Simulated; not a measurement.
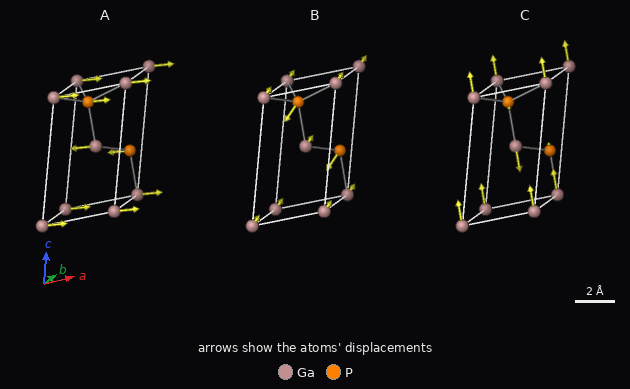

Three modes of solid GaP at the zone centre of a doubled cell, in no order (one member of each degenerate set). Displacements are drawn as yellow arrows; their common scale and sign are arbitrary. A ball-and-stick model of the cell of the calculation, seen slightly off an axis.

Level of theory: DFT PBE, scalar-relativistic, plane waves, PAW. Set-up: plane-wave cutoff 420 eV; k-point mesh 12 × 12 × 8; occupations gaussian; smearing width 0.05 eV; no spin polarisation.

Frequencies are those without the non-analytic (LO–TO) term.

Rank the modes by frequency, softest first.

Answer. A (80 cm⁻¹), C (224 cm⁻¹), B (345 cm⁻¹). A, doubly degenerate: All motion is along [2 −1 0] of the drawn cell; atoms of one kind move against one another, with no net shift of any sublattice; it mainly bends the Ga–P bonds; the kinetic energy is shared as Ga 74 %, P 26 %. C, non-degenerate: All motion is along [1 1 −3] of the drawn cell; atoms of one kind move against one another, with no net shift of any sublattice; the kinetic energy is shared as Ga 99 %, P 1 %. B, triply degenerate: The P sublattice moves against the Ga sublattice, along [1 1 1] of the drawn cell; the kinetic energy is shared as P 69 %, Ga 31 %.

Timing: the PBE phonon run behind this took 4.5 min on 2 threads of Intel Xeon Platinum 8259CL (Skylake/Cascade Lake), with a peak memory of 1.3 GiB. The command was `dft run input.yaml --threads 2 --pin off --max-ram 5120MiB --backend cpu --events-out ev --progress --plain --runs-dir out`. The host was shared, and the program was a development build.
